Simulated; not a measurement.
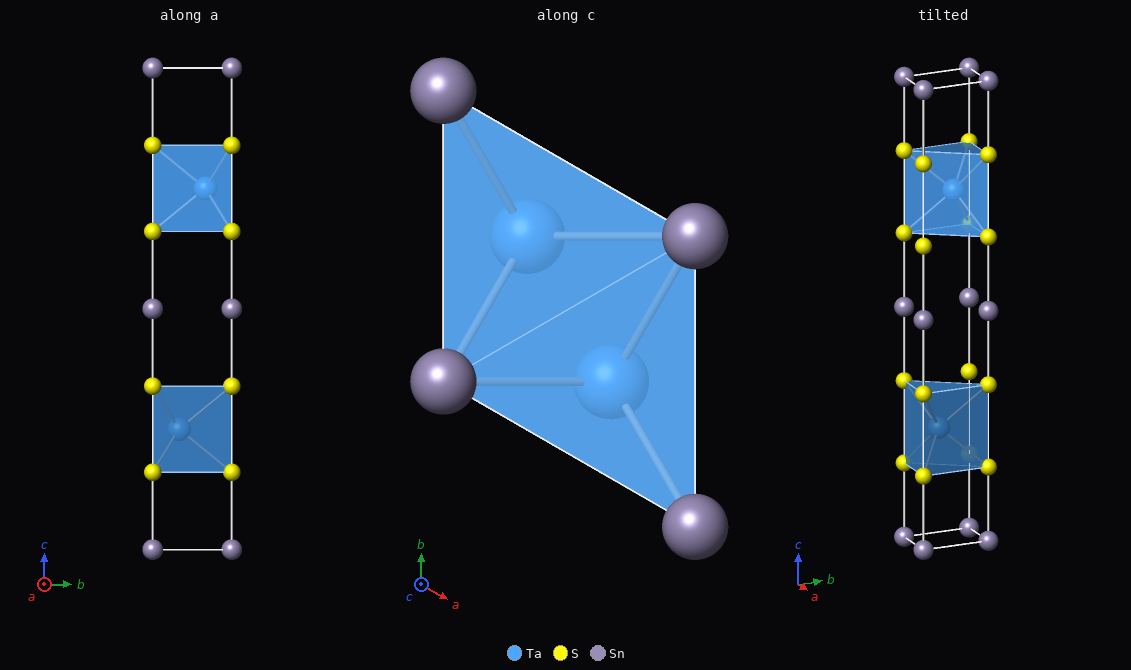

The figure gives a polyhedral picture of the atoms, viewed along the a axis, along the c axis and slightly off an axis. The frame is the conventional unit cell; atoms at its boundary are shown with their periodic copies.

The composition is TaSnS2.

### Which atoms are bonded to Ta?

Each Ta has six S in a trigonal prismatic arrangement. Some metal-metal contacts may not be counted.

### What is the coordination of Sn?

Each Sn has two S in a linear arrangement. Some metal-metal contacts may not be counted.

### How far does the bonding extend?

The bonds build a three-dimensional framework.

Origin: a structure as deposited in the Crystallography Open Database, scaled to 99.5 % of the listed volume; unrelaxed. The program was used for an electronic-structure calculation on it.

Time and hardware: the run behind this (8 atoms in its input) took 2.1 min of wall time on one thread (processor not recorded). The program was a development build.
